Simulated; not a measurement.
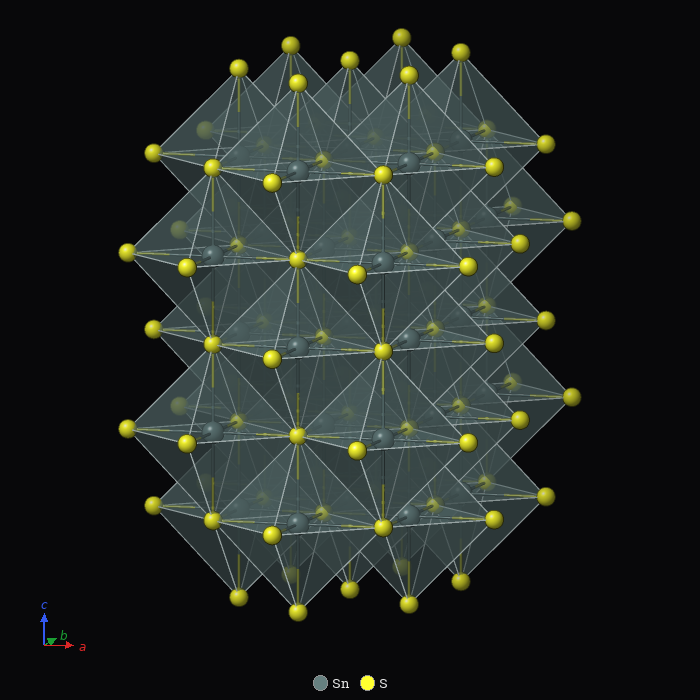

Polyhedra are drawn about Sn (bonds: S–Sn below 3.2 Å); other atoms are plain spheres.

SnS (space group Fm-3m, No. 225). Coordinates: the geometry relaxed with DFT, PBE-D4, plane waves, PAW.

What figure surrounds each Sn atom, and what does it share with the other drawn polyhedra?

Sn: SnS6 octahedron, sharing corners with six neighbours and edges with twelve neighbours.

How do these polyhedra hang together as a whole?

They form a three-dimensional framework of corner- and edge-sharing octahedra.

How far apart are the centres of linked polyhedra?

Centre to centre across a shared corner: 5.77 Å; across a shared edge: 4.08 Å.

The PBE-D4 relaxation behind this (2 atoms in its input) took 1.4 s (wall time) on 2 threads (processor not recorded). The program was a development build.
